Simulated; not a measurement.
## InP: a changed input and its effect

System: InP (2 atoms in the cell).
Method of run 1: DFT, PBE with spin-orbit coupling, plane waves, PAW.

The structure derives from an entry of the Crystallography Open Database. The geometry comes from this level: r2SCAN. Text and figures count atoms from 1; the logs count them from 0 in places.

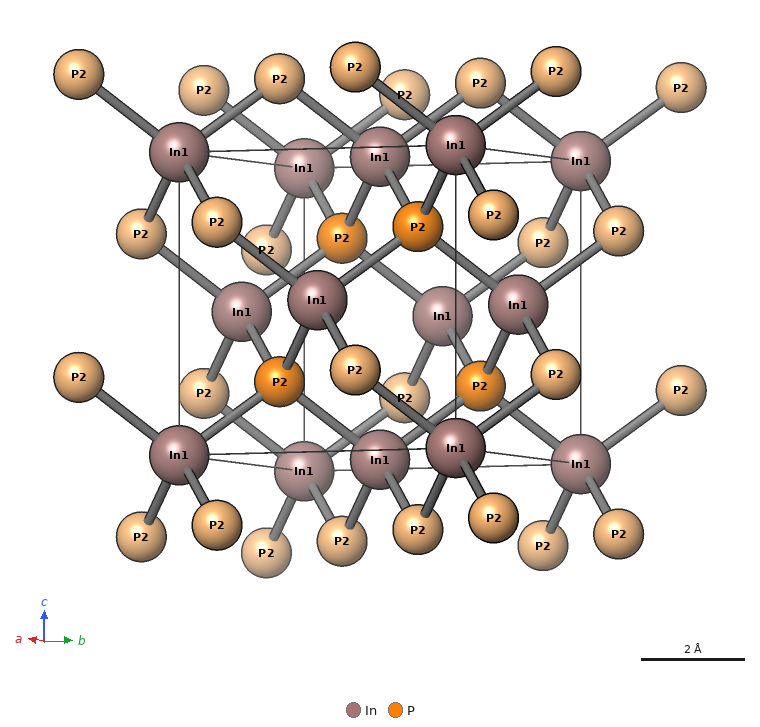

Fig. 1: The structure (ball-and-stick view of the cell 4 times as large as that of the calculation, set on its symmetry axes, seen at an oblique angle; neighbours outside the cell are drawn fainter; atoms are numbered from 1 in the order of the input). Near neighbours in the crystal (not all of them lie inside the picture): In has 4 P at 2.56 Å; P has 4 In at 2.56 Å.

## Input, run 1
```yaml
crystal:
  lattice:
    - [0.0, 2.9538132889, 2.9538132889]
    - [2.9538132889, 0.0, 2.9538132889]
    - [2.9538132889, 2.9538132889, 0.0]
  atoms:
    - { symbol: In, position: [0.0, 0.0, 0.0] }
    - { symbol: P, position: [0.25, 0.25, 0.25] }
kpoints:
  mp_grid: { grid: [8, 8, 8] }
  band_path:
    path:
      - [0.0, 0.0, 0.0]
      - [-0.5, -0.5, 0.0]
      - [-0.375, -0.375, 0.25]
      - [-0.375, 0.0, 0.375]
      - [0.0, 0.0, 0.5]
      - [-0.5, -0.25, 0.25]
    npoints: 1
hamiltonian:
  xc: pbe
scf:
  occupations: { method: fermi_dirac, width: 0.02 }
  n_extra_bands: 8
magnetization:
  noncollinear: true
  spin_orbit: true
output:
  forces: true
  stress: true
  eigenvalues: true
```

Command:
```bash
dft run input.yaml --threads 2 --pin off --max-ram 2211MiB --backend cpu --events-out ev --progress --plain --runs-dir out
```

Hardware: 2 threads of an Arm (aarch64) CPU, shared host.

## Output, shortened to warnings, some set-up lines, iterations and results (run 1)
```
Basis set: ecut = 420 eV, 965 PW (Γ), exchange–correlation on 60×60×60 points (8 copies of the dense FFT grid, shifted against one another)
Symmetry: 24 space group operations + 24 with time reversal
k-points: 29 of 512 (time reversal used)
Initial density: superposition of atomic densities (chi_scale 0.1, normalization cell, long waves kept (reshape's long-wave potential 0.00 eV rms))
[...]
SCF iter   1: F=—  HF=-6356.141397 eV  |F-HF|=—  |Δ(HF+E_count)|=         —  Δρ=3.41e-2  dr2=8.57e-1  dr2_m=0.00e0 (ungated)  ethr=3.10e-3  |M|=0.00e0 ∫|m|=0.00e0 μB  …
SCF iter   2: F=—  HF=-6355.946149 eV  |F-HF|=—  |Δ(HF+E_count)|=   1.95e-1  Δρ=2.04e-2  dr2=1.87e-1  dr2_m=0.00e0 (ungated)  ethr=3.10e-3  |M|=0.00e0 ∫|m|=0.00e0 μB  …
SCF iter   3: F=—  HF=-6355.924274 eV  |F-HF|=—  |Δ(HF+E_count)|=   2.19e-2  Δρ=7.77e-3  dr2=1.95e-2  dr2_m=0.00e0 (ungated)  ethr=1.04e-3  |M|=0.00e0 ∫|m|=0.00e0 μB  …
SCF iter   4: F=—  HF=-6355.925442 eV  |F-HF|=—  |Δ(HF+E_count)|=   1.17e-3  Δρ=6.39e-4  dr2=9.92e-5  dr2_m=0.00e0 (ungated)  ethr=1.09e-4  |M|=0.00e0 ∫|m|=0.00e0 μB  …
SCF iter   5: F=—  HF=-6355.925528 eV  |F-HF|=—  |Δ(HF+E_count)|=   8.53e-5  Δρ=1.91e-4  dr2=9.21e-6  dr2_m=0.00e0 (ungated)  ethr=5.51e-7  |M|=0.00e0 ∫|m|=0.00e0 μB  …
SCF iter   6: F=—  HF=-6355.925537 eV  |F-HF|=—  |Δ(HF+E_count)|=   9.00e-6  Δρ=1.66e-5  dr2=2.52e-7  dr2_m=0.00e0 (ungated)  ethr=5.11e-8  |M|=0.00e0 ∫|m|=0.00e0 μB  …
SCF iter   7: F=-6355.925537 eV  HF=-6355.925537 eV  |F-HF|=5.05e-9  |Δ(HF+E_count)|=   1.28e-7  Δρ=2.70e-6  dr2=2.92e-9  dr2_m=0.00e0 (ungated)  ethr=5.56e-10  |M|=0.00e0 …
SCF 1 converged in 7 iterations: F = -6355.925537 eV  dr2 = 2.92e-9
NSCF: frozen V_eff on 6 k-points
SCF converged after 7 iterations
Magnetization: |M| = 0.0000 μB,  M = (+0.0000, +0.0000, +0.0000) μB
Absolute magnetization: 0.0000 μB (∫|m|)
  site 0: m = (+0.0000, +0.0000, +0.0000) μB, |m| = 0.0000 μB  (R = 1.06 Å)
  site 1: m = (+0.0000, +0.0000, +0.0000) μB, |m| = 0.0000 μB  (R = 1.06 Å)
Free energy (F): -6355.925537 eV
Harris-Foulkes:  -6355.925537 eV  (|F-HF|=5.05e-9)
Internal energy: -6355.925537 eV  (E = F + TS)
E sigma→0 (E₀):  -6355.925537 eV
Fermi energy:    7.012790 eV
--- Per-component energies (eV) ---
  E_band       = -56.391699
  E_kinetic    = 313.072746
  E_local      = -1412.316811  (includes V_loc(G=0)·N_el)
  E_nonlocal   = 401.436506
  E_hartree    = 556.697492
  E_xc         = -276.437224
  E_vxc        = -159.585092  (∫ρ·V_xc dr)
  E_paw        = -4727.304560  (= ΣΔE_a)
  E_vpaw       = -312.394853  (= ΣTr[D̂ρ^β])
  E_aug_tail   = 0.000029  (compensation charges beyond the density's cutoff)
  E_ewald      = -1211.073715
  E_smearing   = -0.000000  (= −TS)
  E_closure    = 0.000000  (closes the sum)
  Σ components = -6355.925537   (vs F -6355.925537, Δ=0.00e0)
--- Forces (eV/Å), atoms counted from 1 ---
  atom   1  In     0.00000000    -0.00000000     0.00000000
  atom   2  P     -0.00000000     0.00000000    -0.00000000
  max |Σ_I F_I| component: 2.78e-17 eV/Å
--- Stress (GPa, compression-positive) ---
        1.579110       0.000000      -0.000000
        0.000000       1.579110       0.000000
       -0.000000       0.000000       1.579110
  P = ⅓ Tr σ = 1.5791 GPa (15.791 kbar)
```

For run 2 the input was changed thus:
```diff
-  mp_grid: { grid: [8, 8, 8] }
+  mp_grid: { grid: [4, 4, 4] }
-  xc: pbe
+  xc: hse06
-  forces: true
-  stress: true
```

Predict how the results change.

The total energies belong to different methods, so their difference says nothing on which is more stable or more accurate. The gap on the mesh goes from 0.56 to 1.36 eV. The functional changes from PBE to HSE06. The SCF takes 16 iterations against 7. The irreducible k-points go from 29 to 8.

## Output, shortened to warnings, some set-up lines, iterations and results (run 2)
```
Basis set: ecut = 420 eV, 965 PW (Γ)
Symmetry: 24 space group operations + 24 with time reversal
k-points: 8 of 64 (time reversal used)
Initial density: superposition of atomic densities (chi_scale 0.1, normalization cell, long waves kept (reshape's long-wave potential 0.00 eV rms))
[...]
SCF iter   1: F=—  HF=-6356.030757 eV  |F-HF|=—  |Δ(HF+E_count)|=         —  Δρ=3.53e-2  dr2=9.27e-1  dr2_m=0.00e0 (ungated)  ethr=1.00e-1  |M|=0.00e0 ∫|m|=0.00e0 μB  …
SCF iter   2: F=—  HF=-6355.832938 eV  |F-HF|=—  |Δ(HF+E_count)|=   1.98e-1  Δρ=2.20e-2  dr2=2.23e-1  dr2_m=0.00e0 (ungated)  ethr=5.15e-3  |M|=0.00e0 ∫|m|=0.00e0 μB  …
SCF iter   3: F=—  HF=-6355.816877 eV  |F-HF|=—  |Δ(HF+E_count)|=   1.61e-2  Δρ=7.50e-3  dr2=1.89e-2  dr2_m=0.00e0 (ungated)  ethr=1.03e-4  |M|=0.00e0 ∫|m|=0.00e0 μB  …
SCF iter   4: F=—  HF=-6355.817817 eV  |F-HF|=—  |Δ(HF+E_count)|=   9.41e-4  Δρ=1.70e-3  dr2=1.18e-3  dr2_m=0.00e0 (ungated)  ethr=1.03e-4  |M|=0.00e0 ∫|m|=0.00e0 μB  …
SCF iter   5: F=—  HF=-6355.817883 eV  |F-HF|=—  |Δ(HF+E_count)|=   6.56e-5  Δρ=3.87e-4  dr2=8.04e-5  dr2_m=0.00e0 (ungated)  ethr=6.55e-6  |M|=0.00e0 ∫|m|=0.00e0 μB  …
[... 9 lines ...]
SCF iter   7: F=-6356.453896 eV  HF=-6356.453896 eV  |F-HF|=4.37e-7  |Δ(HF+E_count)|=   6.73e-6  Δρ=2.54e-5  dr2=1.97e-6  dr2_m=0.00e0 (ungated)  ethr=5.84e-8  |M|=0.00e0 …
SCF 2 stopped early in 7 iterations: F = -6356.453896 eV  dr2 = 1.97e-6
SCF iter   1: F=—  HF=-6356.453784 eV  |F-HF|=—  |Δ(HF+E_count)|=         —  Δρ=2.95e-5  dr2=4.55e-7  dr2_m=0.00e0 (ungated)  ethr=2.36e-7  |M|=0.00e0 ∫|m|=0.00e0 μB  …
SCF iter   2: F=-6356.453784 eV  HF=-6356.453784 eV  |F-HF|=4.05e-9  |Δ(HF+E_count)|=   2.17e-8  Δρ=7.37e-6  dr2=3.30e-8  dr2_m=0.00e0 (ungated)  ethr=7.62e-11  |M|=0.00e0 …
SCF 3 converged in 2 iterations: F = -6356.453784 eV  dr2 = 3.30e-8
hybrid outer 2: dexx = +8.479e-8 eV, tail = 8.03e-8 eV, Δε = 2.09e-3 eV (about 3.00e-4 eV left of the loop's levels)
NSCF: frozen V_eff on 6 k-points
hybrid SCF converged: 2 outer / 9 inner (+7 warm-up), last move |dexx| = 8.48e-8 eV, tail = 8.03e-8 eV
Magnetization: |M| = 0.0000 μB,  M = (+0.0000, +0.0000, +0.0000) μB
Absolute magnetization: 0.0000 μB (∫|m|)
  site 0: m = (+0.0000, +0.0000, +0.0000) μB, |m| = 0.0000 μB  (R = 1.06 Å)
  site 1: m = (+0.0000, +0.0000, +0.0000) μB, |m| = 0.0000 μB  (R = 1.06 Å)
Free energy (F): -6356.453784 eV
Frozen-core exchange: fock
Harris-Foulkes:  -6356.453784 eV  (|F-HF|=4.05e-9)
Internal energy: -6356.453784 eV  (E = F + TS)
E sigma→0 (E₀):  -6356.453784 eV
Fermi energy:    7.021280 eV
--- Per-component energies (eV) ---
  E_band       = -84.504447
  E_kinetic    = 313.437058
  E_local      = -1413.579600  (includes V_loc(G=0)·N_el)
  E_nonlocal   = 401.183131
  E_hartree    = 558.765139
  E_xc         = -220.615292
  E_vxc        = -128.130912  (∫ρ·V_xc dr)
  E_exx        = -40.443580  (= α·E_x^exact, valence–valence)
  E_paw        = -4744.565992  (= ΣΔE_a)
  E_vpaw       = -294.056743  (= ΣTr[D̂ρ^β])
  E_aug_tail   = 0.000030  (compensation charges beyond the density's cutoff)
  E_ewald      = -1211.073715
  E_core_change = 0.439037  (= ΣΔE_core)
  E_smearing   = -0.000000  (= −TS)
  E_closure    = -0.000000  (closes the sum)
  Σ components = -6356.453784   (vs F -6356.453784, Δ=-9.09e-13)
```

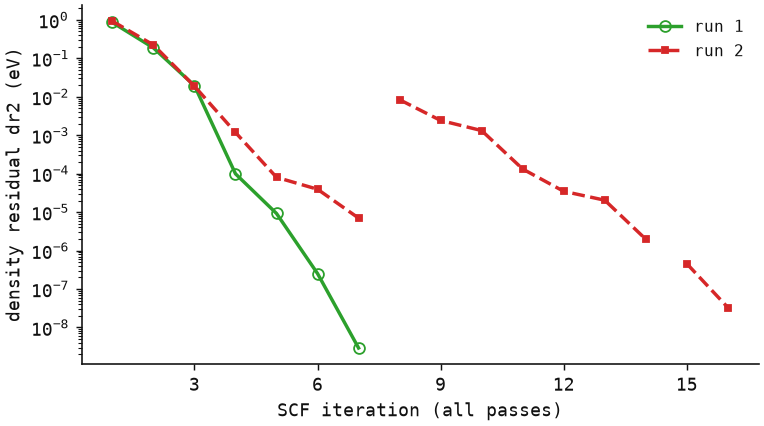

Fig. 2: Convergence of the two runs: density residual dr2 against the SCF iteration. A break in a curve parts two SCF passes. Run 1 takes 7 iterations in all, and run 2 takes 16.

## The two runs side by side

| quantity | run 1 | run 2 |
| --- | --- | --- |
| outcome | converged | converged |
| free energy per atom (eV) | −3177.9628 | −3178.2269 |
| gap on the mesh (eV) | 0.56 | 1.36 |
| net moment of the cell (μB) | 0.00 | 0.00 |
| absolute moment of the cell (μB) | 0.00 | 0.00 |
| pressure (GPa) | 1.58 | – |
| largest force (eV/Å) | 0.000 | – |
| SCF iterations | 7 | 16 |
| irreducible k-points | 29 | 8 |
| plane waves at Γ | 965 | 965 |
| wall time (shared host) | 6.2 s | 97 s |
